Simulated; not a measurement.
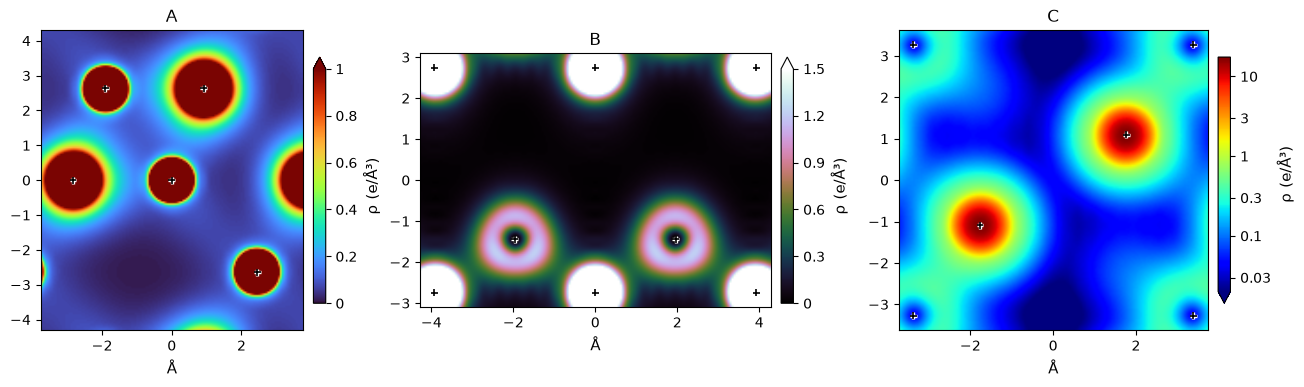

The valence charge density (pseudo) of 3 systems, each on a plane through atoms (crosses mark nuclei in the plane).

All numbers below come from DFT, PBE, plane waves, PAW.

System 1: Zn$_{2}$SeS, the (100) plane of the conventional cell. Space group P-4m2; a structure from a database of computed crystals, not necessarily the ambient phase; started from the database structure prototype, which need not be the ambient phase; changed on purpose from its base cell (epitaxial xy strain +0.4%).

```
Zn Se S
1.0
     3.92628    0.00000    0.00000
     0.00000    3.92628    0.00000
     0.00000    0.00000    5.49521
Zn Se S
2 1 1
Cartesian
  1.9631 0.0000 4.1923
  0.0000 1.9631 1.3029
  0.0000 0.0000 2.7476
  1.9631 1.9631 0.0000
```

System 2: SiTe$_{2}$, the (110) plane of the conventional cell. Space group P-3m1; started from the 1T (CdI2) bulk prototype, which need not be the ambient phase.

```
Si Te
1.0
     3.78286    0.00000    0.00000
    -1.89143    3.27605    0.00000
     0.00000    0.00000    6.75898
Si Te
1 2
Direct
  0.00000 0.00000 0.00000
  0.33333 0.66667 0.23848
  0.66667 0.33333 0.76152
```

System 3: Mg$_{3}$Sb$_{2}$, the (110) plane of the conventional cell. Space group P-3m1; started from the measured structure prototype, which need not be the ambient phase; changed on purpose from its base cell (uniaxial z strain -5.8%); computed pressure about 4 GPa in this cell.

```
Mg Sb
1.0
     4.56967    0.00000    0.00000
    -2.28483    3.95745    0.00000
     0.00000    0.00000    6.82370
Mg Sb
3 2
Cartesian
  0.0000 2.6383 4.3676
  2.2849 1.3191 2.4561
  0.0000 0.0000 0.0000
  0.0000 2.6383 1.5334
  2.2849 1.3191 5.2903
```

**Which map belongs to which system?**

Panel A is system 3, Mg$_{3}$Sb$_{2}$: the plane holds Mg and Sb. Mg–Sb (2.80 Å): ρ is about 0.27 e/Å³ halfway. Panel B is system 1, Zn$_{2}$SeS: the plane holds Zn and S. Zn–S (2.36 Å): ρ is about 0.5 e/Å³ halfway. Panel C is system 2, SiTe$_{2}$: the plane holds Si and Te. Si–Te (2.71 Å): the density is about 0.42 e/Å³ at the midpoint.

Wall-clock times: PBE single point (2 runs, 4 to 5 atoms), 2.5 to 3.5 s each on 4 threads; PBE band structure (3 atoms), 6.1 s on 2 threads. They ran on Arm Neoverse V1 or Arm Neoverse V2. Launch command of the longest: `dft run input.yaml --threads 2 --pin off --max-ram 2211MiB --backend cpu --events-out ev --progress --plain --runs-dir out`. This isn't a like-for-like benchmark. The hosts were shared, so the times are rough. The program was a development build.
